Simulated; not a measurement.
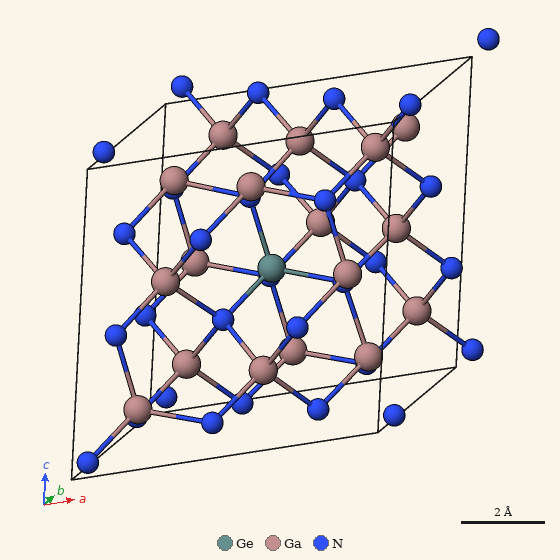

We look at a ball-and-stick model of the crystal slightly off an axis. Lines trace the edges of the supercell. The host is GaN, in a cell of 36 sites, and the cell carries a charge of +1.

Q: How does this supercell depart from the perfect host?

A: Germanium on a gallium site (a substitutional impurity). It is bonded to four N in a tetrahedral arrangement at about 1.9 Å.

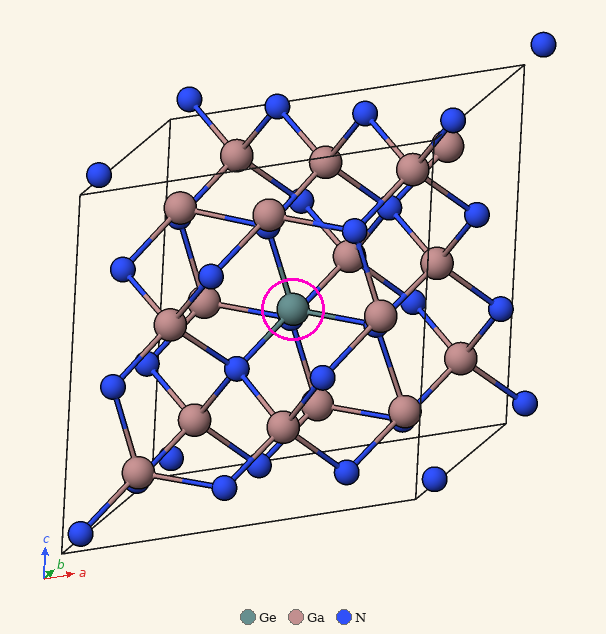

The same cell with a ring at the defect's site.

The atoms were relaxed in the host's cell with DFT PBEsol, scalar-relativistic, plane waves, PAW.

Cost: the PBEsol relaxation behind this (36 atoms in its input) took 16 s on 8 threads of Arm Neoverse V2, with a peak memory of 1.2 GiB. The machine was shared, so the time is rough. The program was a development build.
